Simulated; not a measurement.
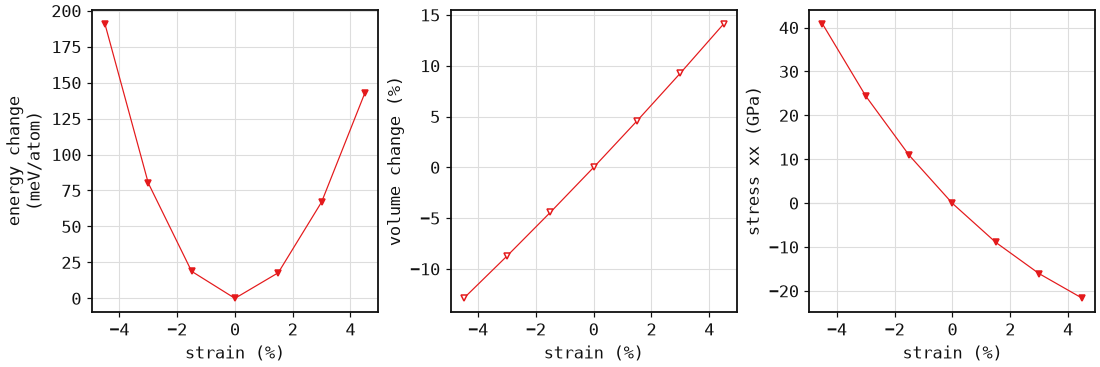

Caption: Energy change, volume change and stress xx against strain for AlRu, space group Pm-3m (No. 221).

The stress yy equals the stress xx; the stress zz equals the stress xx.

The energy rises on both sides of the starting structure, which is therefore a minimum along this path. The energy change is 191 meV/atom at strain −4.5 % and 143 meV/atom at 4.5 %; the lowest computed point is at strain 0.0 % (0 meV/atom), and no other minimum shows. The volume change rises from −12.90 % at strain −4.5 % to 14.12 % at 4.5 %. The stress xx falls from 40.83 GPa at strain −4.5 % to −21.70 GPa at 4.5 %, and changes sign near 0.0 %. The solid is metallic at every point.

Computed with an electronic-structure code: energy, stress and cell of a relaxed crystal along a series of strains, atoms and what the cell freedom names relaxed within the symmetry; stress is positive in compression; plane waves with PAW datasets, Γ-centred k mesh; energies extrapolated to zero smearing. Level: PBEsol, no spin polarisation.

```csv
setting,value
wave cutoff,420 eV
k mesh,18×18×18
occupations,Gaussian
smearing width,0.1 eV
strain kind,isotropic
cell freedom,"cell held, all vectors scaled"
```

Cell as given: a = 2.976 Å, b = 2.976 Å, c = 2.976 Å, α = 90.00°, β = 90.00°, γ = 90.00°; 2 atoms.

Time and hardware: 7 timed runs behind this (PBEsol single point; inputs of 2 atoms) took 2.1 to 3.8 s of wall time each (median 2.4 s), on one thread of Arm Neoverse V1 or Intel Xeon 6975P-C (Granite Rapids). Launch command: `dft run input.yaml --threads 1 --pin off --max-ram 2560MiB --backend cpu --events-out ev --progress --plain --runs-dir out`. The hosts were shared with other jobs. The program was a development build.
